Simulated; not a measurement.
System Ba₂N (space group R-3m, No. 166); source of the atomic positions: the end point of a relaxation at a target pressure of 3 GPa with DFT PBE+D3(BJ), scalar-relativistic, plane waves, PAW.

```xyz
9
Lattice="3.8330 0.0000 0.0000 -1.9165 3.3194 0.0000 0.0000 0.0000 21.0821" Properties=species:S:1:pos:R:3 pbc="T T T"
Ba    0.0000    2.2130   19.5899
Ba    0.0000    0.0000   15.5470
N     0.0000    0.0000    0.0000
Ba    0.0000    0.0000    5.5351
Ba    1.9165    1.1065    1.4922
N     1.9165    1.1065    7.0274
Ba    1.9165    1.1065   12.5625
Ba    0.0000    2.2130    8.5196
N     0.0000    2.2130   14.0547
```

Describe how the polyhedra about Ba are linked (bonds: Ba–N below 3 Å).

Ba: BaN3 trigonal pyramid, sharing corners with nine neighbours and edges with three neighbours.

They form layers of corner- and edge-sharing trigonal pyramids parallel to (001).

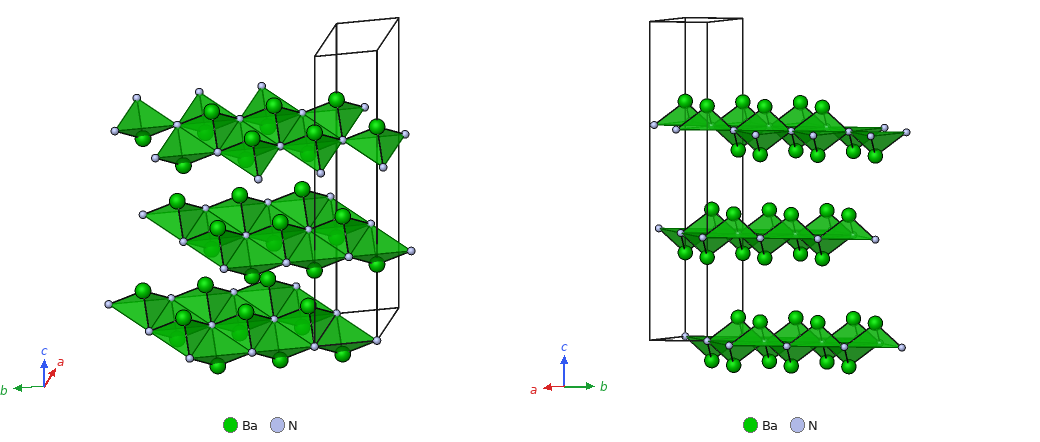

Polyhedra are drawn about Ba (bonds: Ba–N below 3 Å); other atoms are plain spheres. Two views of the same piece.

Time and hardware: the run behind this (3 atoms in its input) took 1.9 min of wall time on one thread (processor not recorded). The program was a development build.
